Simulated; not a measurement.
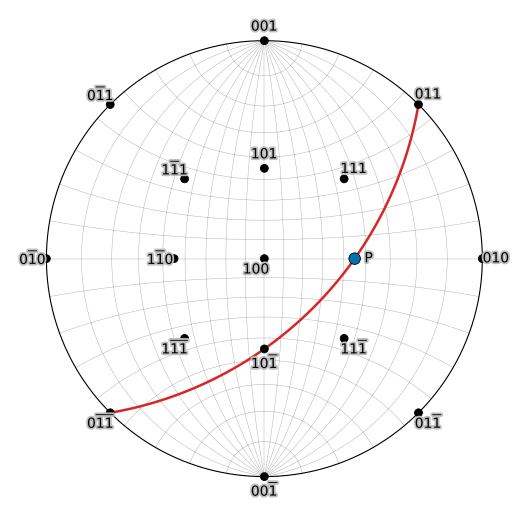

Crystal: AgPt₃, a calculation's input that goes back to an entry of the Crystallography Open Database (an earlier step may have relaxed or displaced it). Stereographic projection of plane normals (upper hemisphere) centred on (1 0 0). The drawing is computed from the coordinates (standard cell, symmetry found to 0.002 Å).

a = 3.900 Å, b = 3.900 Å, c = 3.900 Å, α = 90.00°, β = 90.00°, γ = 90.00°.

Q: Index the pole marked P.

A: P is (1 1 0), 45.0° from the centre.

Q: Which zone does the coloured great circle trace?

A: The zone [1 −1 1]: its poles satisfy h − k + l = 0.

Q: What is the angle between the normals of (1 0 −1) and (1 1 −1), and what are their d_hkl = 1/|g|?

A: 35.3°; d = 2.758 Å and 2.252 Å.

The calculation behind this (4 atoms in its input) took 69 s on one thread (processor not recorded). The program was a development build.
